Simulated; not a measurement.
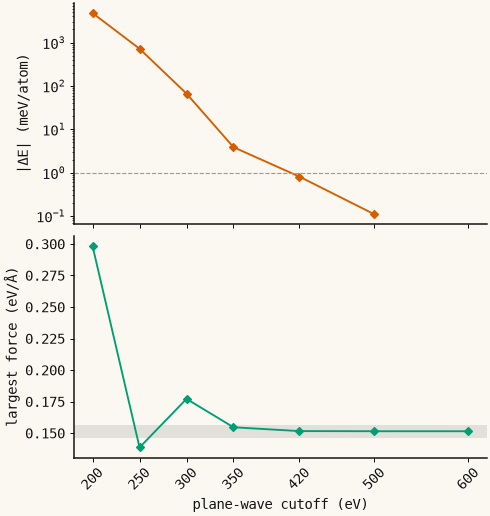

Scan of the plane-wave cutoff (density cutoff scaled with it).
System: CaGa (Cmcm, 4 atoms in the cell).
Method: DFT PBE, scalar-relativistic, plane waves, PAW; 10×10×10 k-mesh, Gaussian smearing of 0.1 eV.
ΔE is the free energy less its value at the largest setting, 600 eV.
Dashed lines or grey bands mark the tolerance: 1 meV/atom and 0.005 eV/Å.
The atoms sit off their equilibrium sites.

Q: From which setting is the free energy converged to 1 meV/atom?

A: The free energy is within 1 meV/atom of the largest setting's value from 420 eV on. It is off by 4800 meV/atom at 200 eV, 66 meV/atom at 300 eV and 3.9 meV/atom at 350 eV (always above it). The smaller bases give higher energies, which fall towards the limit as the basis grows.

Q: How does the largest force behave (tolerance 0.005 eV/Å)?

A: The largest force is within 0.005 eV/Å of the largest setting's value from 350 eV on. It is 0.298 eV/Å at 200 eV, 0.139 eV/Å at 250 eV, 0.177 eV/Å at 300 eV and 0.152 eV/Å at 600 eV.

Run times: 7 timed runs behind this (PBE single point; inputs of 4 atoms) took 11 to 36 s of wall time each (median 20 s), on 2 threads (processor not recorded). The program was a development build.
